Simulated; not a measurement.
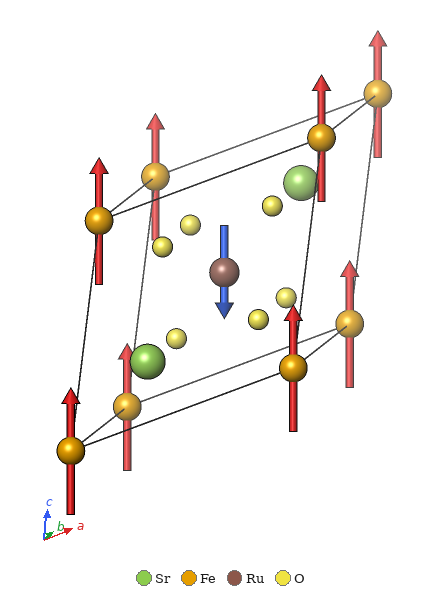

Crystal structure, spheres-only style, seen slightly off an axis. The box is the simulation cell; atoms on or close to its faces, edges and corners are drawn wherever they repeat. Arrows are the site magnetic moments above 0.25 μB (those induced on non-metal atoms are left out); longer means larger, and red and blue are up and down (without spin-orbit coupling the axis itself is arbitrary).

This is the state reached for Sr$_{2}$FeRuO$_{6}$. Electronic-structure method: DFT PBE, scalar-relativistic, plane waves, PAW. Parameters: a kinetic-energy cutoff of 420 eV, an 8×8×8 sampling of the Brillouin zone, Gaussian smearing of 0.1 eV, collinear spins.

Question: Classify the order and state the moments.

Answer: Ferrimagnetic (within this cell). Site moments: 1 Fe +3.6 μB and 1 Ru −1.3 μB. The net spin moment of the whole cell is 2.0 μB, including what lies between the atoms and on sites without an arrow.

Provenance: a structure listed in the Materials Project. The final geometry of a relaxation with DFT PBE, scalar-relativistic, plane waves, PAW is shown.

Cost: the PBE cell relaxation behind this (10 atoms in its input) needed 3 min of wall time on one thread of Intel Xeon Platinum 8488C (Sapphire Rapids), with a peak memory of 0.82 GiB. The host was shared, so the time is rough. The program was a development build.
